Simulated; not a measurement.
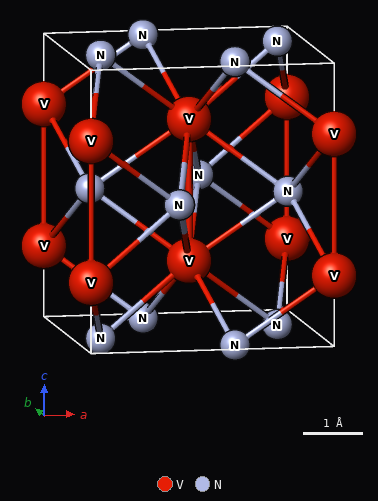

Lattice vibrations of a crystal of VN2, space group I4/mcm (No. 140), at the zone centre. A ball-and-stick model of the conventional cell (2 times the calculation's cell), seen slightly off an axis. Lengths and directions refer to the drawn axes.

Method: DFT PBEsol, scalar-relativistic, plane waves, PAW.

Input
```yaml
crystal:
  lattice:
    - [-2.1286281853, 2.1286281853, 2.4641669472]
    - [2.1286281853, -2.1286281853, 2.4641669472]
    - [2.1286281853, 2.1286281853, -2.4641669472]
  atoms:
    - { symbol: V, position: [0.25, 0.25, 0.0] }
    - { symbol: V, position: [0.75, 0.75, 0.0] }
    - { symbol: "N", position: [0.1142801445, 0.6142801445, 0.728560289] }
    - { symbol: "N", position: [0.6142801445, 0.8857198555, 0.5] }
    - { symbol: "N", position: [0.8857198555, 0.3857198555, 0.271439711] }
    - { symbol: "N", position: [0.3857198555, 0.1142801445, 0.5] }
basis:
  ecutwfc: 420
kpoints:
  mp_grid: { grid: [12, 12, 12] }
hamiltonian:
  xc: pbesol
scf:
  occupations: { method: fermi_dirac, width: 0.15 }
output:
  eigenvalues: true
phonons:
  method: dfpt
  eigenvectors: true
```

Run as
```bash
dft run input.yaml --threads 2 --pin off --max-ram 6144MiB --backend cpu --events-out ev --progress --plain --runs-dir out
```

The frequencies depend somewhat on the k-mesh and the smearing.

Which optical modes does it have, at what frequencies, and is it stable there?

Answer. The calculation's cell holds 6 atoms, so there are 15 optical modes, in 11 levels. The optical modes span A₂u + 2A₂g + 2E_g + B₁u + 2E_u + B₁g + A₁g + B₂g. No level is unstable.

| level | symmetry | frequency (cm⁻¹) | activity |
| --- | --- | --- | --- |
| 1 | A₂u | 243 | infrared-active |
| 2 | A₂g | 251 | silent |
| 3 | E_g | 319 | Raman-active |
| 4 | B₁u | 469 | silent |
| 5 | E_u | 569 | infrared-active |
| 6 | E_u | 634 | infrared-active |
| 7 | E_g | 647 | Raman-active |
| 8 | A₂g | 657 | silent |
| 9 | B₁g | 685 | Raman-active |
| 10 | A₁g | 1002 | Raman-active |
| 11 | B₂g | 1045 | Raman-active |

In this calculation the crystal has no gap, so free carriers would screen its infrared response.

The displacement patterns (one member of each degenerate set), 6 of the levels:

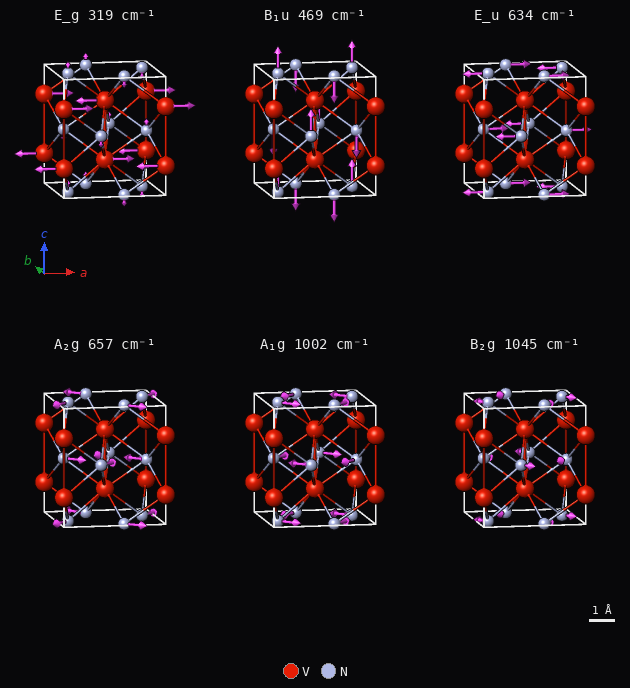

Timing: the PBEsol phonon run behind this took 5.4 min of wall time on 2 threads of virtual AMD Turin (Zen 5), with a peak memory of 3.8 GiB. The host was shared with other jobs. The program was a development build.
